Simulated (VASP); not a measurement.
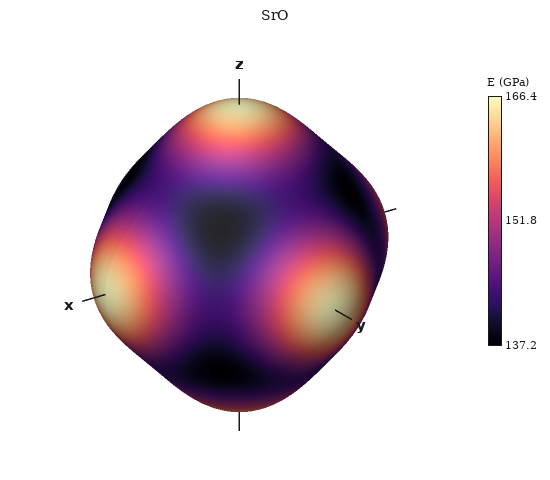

The picture above shows the Young's modulus as a surface whose radius and colour give its value in each direction for SrO, space group Fm-3m (No. 225).

The given structure:
```yaml
crystal:
  lattice:
    - [0.00000, 2.56630, 2.56630]
    - [2.56630, 0.00000, 2.56630]
    - [2.56630, 2.56630, 0.00000]
  atoms:
    - { symbol: Sr, position: [0.50000, 0.50000, 0.50000] }
    - { symbol: O, position: [0.00000, 0.00000, 0.00000] }
```

Calculation (VASP 6.6.1): plane-wave DFT, no spin polarisation; elastic constants in Voigt order on the axes of the given cell. Level: PBEsol.

- k mesh: 10×10×10
- occupations: Gaussian
- smearing width: 0.03 eV
- potentials: VASP PAW PBE potentials, recommended
- wave cutoff: 600 eV
- read at: relaxed atoms

The cell shown is the relaxed one, at which the result was read.

### How anisotropic is Young's modulus?

Over all directions E runs from 137 to 166 GPa, a ratio of 1.21.

### What is E along the Cartesian axes and along their diagonal?

E is 166 GPa along x, y and z alike, and 137 GPa along the body diagonal x + y + z.

Run time: the PBEsol elastic-constant run behind this (2 atoms in its input) took 9.1 min of wall time on one MPI rank of AMD EPYC 9R45 (Zen 5). Launch command: `mpirun -np 1 vasp_std > vasp.out`. The host was shared with other jobs, which can slow a run.
